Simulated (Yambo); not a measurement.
System: diamond-type Si, space group Fd-3m, 2 atoms in the primitive cell; cubic a = 5.444 Å. Starting point: PBEsol, PseudoDojo 0.4.1 SR PBEsol standard, no spin polarisation, no spin-orbit coupling, 6×6×6 k mesh, 490 eV cutoff, fixed occupations (Yambo 5.3.0). Many-body step: G0W0 with frequency dependence of W plasmon pole, bands in the response 154, bands in the self-energy 154, cutoff of the response matrix 8 Ry and cutoff of exchange and Vxc 36 Ry.

In PBEsol the smallest gap over these k points is 0.61 eV, with direct gaps of 2.51 eV at Γ and 3.47 eV at X.

> What does G0W0 give?

Over the k points that were corrected, the smallest gap goes from 0.61 eV in PBEsol (Γ to X) to 1.30 eV in G0W0 (Γ to X), a change of +0.69 eV (+113 %). Counted from the valence top, the lowest empty level moves by +0.69 eV at Γ and +0.69 eV at X: a spread of 0.00 eV on a mean of 0.69 eV, so one scissor shift describes this level well. Only two empty levels a point were corrected, so a higher one could drop under them. The quasiparticle weight (renormalisation factor) lies between 0.75 and 0.79 for the top filled and first empty levels.

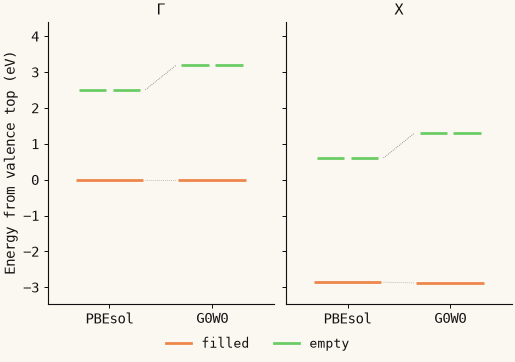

Levels at Γ and X in PBEsol and in G0W0, each set counted from its own valence top. Only the states that were corrected are drawn, so degenerate partners can be missing.

| k point | PBEsol direct gap (eV) | G0W0 direct gap (eV) |
| --- | --- | --- |
| Γ | 2.51 | 3.20 |
| X | 3.47 | 4.18 |

This k mesh misses the band edges, so its gaps are larger than the crystal's. The k mesh is thin for GW. Bands, cutoffs and mesh are finite, so these values aren't at the basis limit.

Cost: the Yambo run behind this (2 atoms in its input) took 4.4 min of wall time on one thread of Arm Neoverse V2. The host was shared with other jobs, which can slow a run. The ground-state run before it isn't counted.
